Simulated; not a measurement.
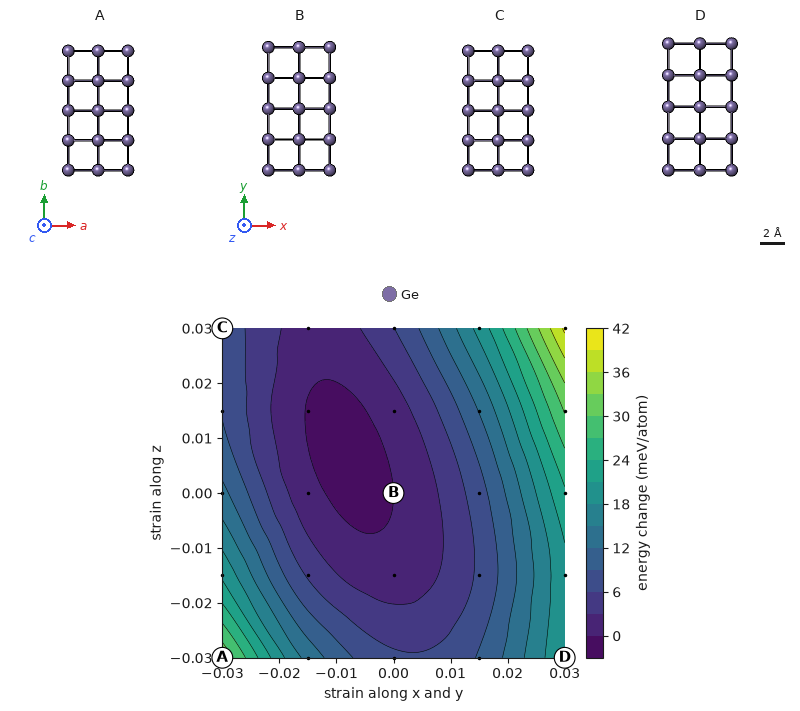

Energy scan for solid Ge (I4_1/amd), in which the cell is strained equally along x and y and separately along z, with the atoms kept at their fractional coordinates. x, y and z are the Cartesian axes of the input. The map is interpolated between the computed points (dots). The lettered frames are marked on it. A ball-and-stick model of the conventional cell (2 times the calculation's cell), repeated 1 × 2 × 2 with one cell outlined, seen along the c axis. Lengths and directions refer to the drawn axes.

The calculation used DFT PBEsol, scalar-relativistic, plane waves, PAW. Set-up: plane-wave cutoff 420 eV; k-point mesh 20 × 20 × 20; occupations gaussian; smearing width 0.15 eV; no spin polarisation. Energies (free energies at the smearing named) are counted from the cell as listed in its source, which wasn't relaxed.

Where is the lowest point of the map, and what else does it tell?

In pairs of (strain along x and y; strain along z): the lowest computed point lies at (−0.015, 0.015) (−0.1 meV/atom), the highest at (0.030, 0.030) (39.6 meV/atom). The valley is tilted: raising the in-plane strain is made harder by raising the strain along z. Over the ranges scanned the energy rises more along the first axis, the in-plane strain. The pressure runs from −6.2 GPa at (0.030, 0.030) to 7.8 GPa at (−0.030, −0.030). The frames lie at A (−0.030, −0.030): 32.4 meV/atom, B (0.000, 0.000): 0.0 meV/atom, C (−0.030, 0.030): 7.9 meV/atom, D (0.030, −0.030): 20.8 meV/atom.

Time and hardware: 25 of the runs behind this (PBEsol single point; inputs of 2 atoms) took 6.5 to 20 s of wall time each (median 7.5 s), on one thread of AMD EPYC 9R45 (Zen 5) or Arm Neoverse V1. Launch command: `dft run input.yaml --threads 1 --pin off --max-ram 2560MiB --backend cpu --events-out ev --progress --plain --runs-dir out`. The hosts were shared, so the times are rough. The program was a development build.
